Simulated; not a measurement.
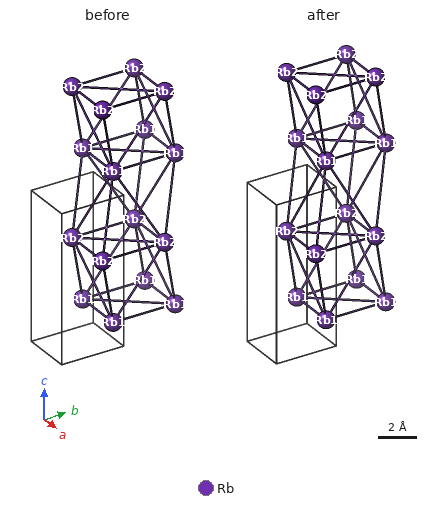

Left: a symmetric starting cell of Rb. Right: the same structure after one change, at the same scale. The picture is a ball-and-stick view of the cell of the calculation, repeated 2 × 2 × 2 with one cell outlined, seen slightly off an axis.

Level of theory: DFT PBE, scalar-relativistic, plane waves, PAW. Settings: plane-wave cutoff 420 eV; k-point mesh 9 × 9 × 6; occupations gaussian; smearing width 0.1 eV; no spin polarisation.

Question: What was changed?

Answer: The cell is strained by +5.2 % along c and −3.8 % across it (volume −2.5 %), the atoms keeping their fractional coordinates. No relaxation follows. The starting cell wasn't computed here and needn't be at equilibrium, so the pressure needn't be due to the change alone.

Question: What does the change do?

Answer: The pressure is 0.0 GPa (not all of it need come from the change, since the unchanged cell can be under pressure at this level too). The principal stresses (compression positive) are −0.3 GPa along c and 0.1 GPa across it. All forces vanish by symmetry. Among the bonded contacts that change: Rb–Rb 5.088 → 4.897 Å, Rb–Rb 5.143 → 5.265 Å. The space group stays P6_3/mmc (No. 194).

Time and hardware: the PBE single point behind this (2 atoms in its input) took 12 s of wall time on one thread (processor not recorded). Launch command: `dft run input.yaml --threads 1 --pin off --max-ram 1331MiB --backend cpu --events-out ev --progress --plain --runs-dir out`. The program was a development build.
